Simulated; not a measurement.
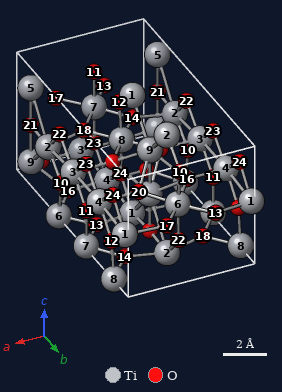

Starting structure of a defect cell of composition Ti3O5. The picture is a ball-and-stick view of the conventional cell (2 times the calculation's cell), seen from a free direction. Lengths and directions refer to the drawn axes.

Case: Ti on a O site (g), charge +0, atoms relaxed at the host's cell, started again with a moment of 4 muB.

Theory: DFT PBE+U, scalar-relativistic, plane waves, PAW.

The input:
```yaml
crystal:
  lattice:
    - [4.6403500729, -4.6403500729, 0.0]
    - [4.6403500729, 4.6403500729, 0.0]
    - [-4.6403500729, 0.0, 6.0122252878]
  atoms:
    - { symbol: Ti, position: [-0.030828156, 0.4701427543, -0.0616563121] }
    - { symbol: Ti, position: [0.280828156, 0.7817990663, 0.5616563121] }
    - { symbol: Ti, position: [0.5081595213, -0.0227428238, 0.0163190426] }
    - { symbol: Ti, position: [0.7418404787, 0.2109381336, 0.4836809574] }
    - { symbol: Ti, position: [0.125, 0.2934063688, 0.25] }
    - { symbol: Ti, position: [0.3771323122, 0.3599539669, 0.7542646243] }
    - { symbol: Ti, position: [0.625, 0.5964438248, 0.25] }
    - { symbol: Ti, position: [0.8728676878, 0.8556893425, 0.7457353757] }
    - { symbol: Ti, position: [0.125, 0.9208457531, 0.25], spin: 4.0 }
    - { symbol: O, position: [0.3983999544, 0.0829550719, 0.7967999089] }
    - { symbol: O, position: [0.625, 0.2967683878, 0.25] }
    - { symbol: O, position: [0.8516000456, 0.536155163, 0.7032000911] }
    - { symbol: O, position: [0.307834467, 0.4801445796, -0.0014700953] }
    - { symbol: O, position: [0.5593045624, 0.7316146749, 0.5014700953] }
    - { symbol: O, position: [0.8179895639, -0.023063169, 0.0148671288] }
    - { symbol: O, position: [0.0531224351, 0.2120697021, 0.4851328712] }
    - { symbol: O, position: [0.6906954376, 0.4801445796, -0.0014700953] }
    - { symbol: O, position: [0.942165533, 0.7316146749, 0.5014700953] }
    - { symbol: O, position: [0.1968775649, -0.023063169, 0.0148671288] }
    - { symbol: O, position: [0.4320104361, 0.2120697021, 0.4851328712] }
    - { symbol: O, position: [0.125, 0.6085988065, 0.25] }
    - { symbol: O, position: [0.3855002212, 0.6641221173, 0.7710004423] }
    - { symbol: O, position: [0.625, 0.9002708169, 0.25] }
    - { symbol: O, position: [0.8644997788, 0.1431216749, 0.7289995577] }
  host:
    lattice:
      - [4.6403500729, 0.0, 0.0]
      - [0.0, 4.6403500729, 0.0]
      - [0.0, 0.0, 3.0061126439]
    atoms:
      - { symbol: Ti, position: [0.5, 0.5, 0.0] }
      - { symbol: Ti, position: [0.0, 0.0, 0.5] }
      - { symbol: O, position: [0.6943530348, 0.6943530348, 0.5] }
      - { symbol: O, position: [0.8056469652, 0.1943530348, 0.0] }
      - { symbol: O, position: [0.1943530348, 0.8056469652, 0.0] }
      - { symbol: O, position: [0.3056469652, 0.3056469652, 0.5] }
basis:
  ecutwfc: 420
  xc_grid: 2
kpoints:
  mp_grid: { grid: [2, 2, 2], shift: [0.0, 0.0, 0.0] }
hamiltonian:
  xc: pbe
  hubbard: { sites: [{ species: Ti, l: d, u_eff: 4.0 }] }
scf:
  occupations: { method: gaussian, width: 0.01 }
output:
  forces: true
  stress: false
  eigenvalues: true
  populations: true
  charged_corrections: { defect_position: [0.125, 0.81935303, 0.25] }
  write_density: true
  write_potential: true
  elf: true
  volumetric_format: npy
magnetization:
  spin_polarized: true
relax:
  adjacent_minimum: "off"
  f_tol: 0.025
  max_steps: 45
```

Launched with:
```bash
dft run input.yaml --threads 4 --pin off --max-ram 10240MiB --backend cpu --events-out ev --progress --plain --runs-dir out
```

Question: Where does the relaxation end?

Answer: Over 10 accepted moves (14 points after the start) the energy falls by 0.595 eV per cell of the calculation. The largest force component goes from 0.94 to 0.0077 eV/Å. The line search rejected the trial steps at points 3, 8, 10, 13 of the run, counted from 0. The largest moves, 0.14 Å, are those of O10 and O12. O12 goes along [0 2 −1]. Largest moves by element: O 0.14 Å, Ti 0.10 Å. The cell doesn't change. Among the contacts that change: Ti3–O22 1.933 → 2.063 Å, Ti7–O23 1.994 → 1.881 Å, Ti1–O24 1.927 → 1.820 Å, Ti5–Ti6 3.267 → 3.166 Å. Among the angles between lasting bonds that change: Ti2–O10–Ti6 123.0° → 130.0°, Ti3–O23–Ti4 95.7° → 90.6°, Ti3–O10–Ti6 144.4° → 140.7°. The run may lie on a higher electronic state than the lowest, so the end point isn't shown to be the ground-state structure.

The end point in the same view:

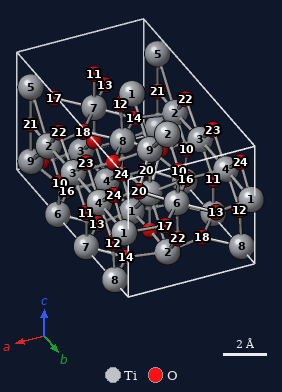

Limits of the set-up: the periodic images lie only 6.6 Å apart, so the values are limited by the cell's size.

Run time: the PBE+U relaxation behind this (24 atoms in its input) took 3.6 min of wall time on 4 threads of Arm Neoverse V1, with a peak memory of 1.3 GiB. The machine was shared, so the time is rough. The program was a development build.
